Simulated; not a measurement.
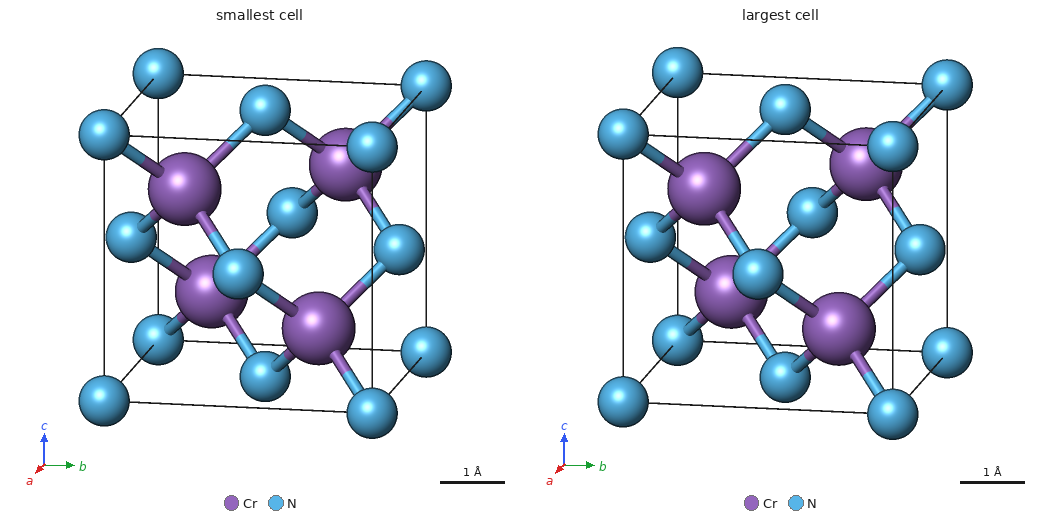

CrN, zinc blende type, space group F-43m (No. 216), relaxed (cell and atoms, zero pressure) with four choices of dispersion term on top of PBEsol; the smallest and the largest of the relaxed conventional cells are drawn to one scale (sticks follow a distance rule). The start was a structure listed in the Materials Project. It needn't be the stable form of this composition.

Alike in all runs: unnamed code; functional PBEsol; potentials built-in PAW; cutoff 420 eV; k mesh 10 × 10 × 10 on the run's cell of 2 atoms; occupations fermi-dirac, width 0.05 eV; collinear spin, ferromagnetic start; no spin-orbit coupling. All runs are metallic.

| level | volume (Å³/atom) | a (Å) | moment (μB/atom) |
| --- | --- | --- | --- |
| D4 | 9.96 | 4.304 | 0.81 |
| none | 10.14 | 4.329 | 0.84 |
| D3(BJ)-ATM | 9.99 | 4.308 | 0.81 |
| D3(BJ) | ? | ? | ? |

Question: Fill in the row of D3(BJ).

Answer: Volume 9.96 Å³/atom; a 4.302 Å; moment 0.80 μB/atom. That is level with D4 in volume.

Question: Order the levels by the relaxed volume, smallest first.

Answer: D3(BJ) and D4 (9.96 Å³/atom), D3(BJ)-ATM (9.99 Å³/atom), none (10.14 Å³/atom). Rows within a few tenths of a per cent can't be told apart.

Caveat: the plane-wave basis is chosen anew once the cell has moved, so the energies of steps on either side of that aren't comparable; only a ferromagnetic start was run, and an antiferromagnetic order may lie lower in energy; a cell with one magnetic atom can't hold antiferromagnetic order, which such compounds often take; pairwise dispersion terms can overbind metals strongly.

Cost: 4 timed runs behind this (inputs of 2 atoms) took 11 to 27 s of wall time each, on 2 threads of AMD EPYC 7R43 (Zen 3). Among them: PBEsol+D3(BJ) cell relaxation, 11 s; PBEsol cell relaxation, 13 s; PBEsol+D4 cell relaxation, 27 s. Launch command: `dft run input.yaml --threads 2 --pin off --max-ram 5632MiB --backend cpu --events-out ev --progress --plain --runs-dir out`. Each time covers all that its run computed. The hosts were shared, so the times are rough. The program was a development build.
